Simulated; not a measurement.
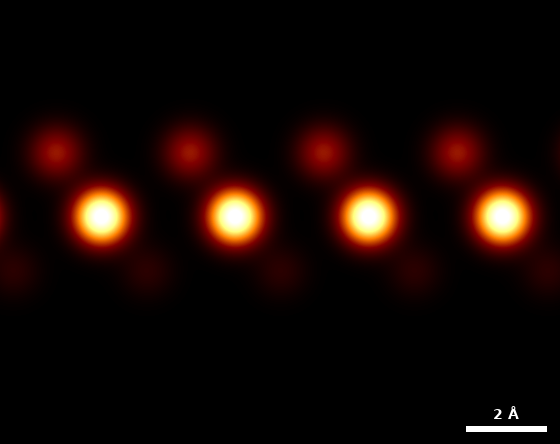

Cross-section of a slab of composition HfSeS, seen along a direction in its plane, the normal pointing up. The image is simulated as a sum over atoms of Z^1.7, blurred by a 1.08 Å probe (no channelling). Model: coordinates from a relaxation in a fixed cell with DFT PBE+D3(BJ), scalar-relativistic, plane waves, PAW.

Q: How many atomic planes does the slab have, and what do they hold from top to bottom?

A: 3 planes (atoms within 0.35 Å in height count as one plane):

```tsv
plane	content	depth below the top plane (Å)
1	Se	0.0
2	Hf	1.6
3	S	3.0
```

Q: How thick is it, and how does it end on either side?

A: The outermost planes are 3.0 Å apart. The upper face ends in Se and the lower in S, so the sequence of planes is different from the two sides.

Time and hardware: the PBE+D3(BJ) relaxation behind this (3 atoms in its input) took 1.8 min of wall time on 2 threads (processor not recorded). The program was a development build.
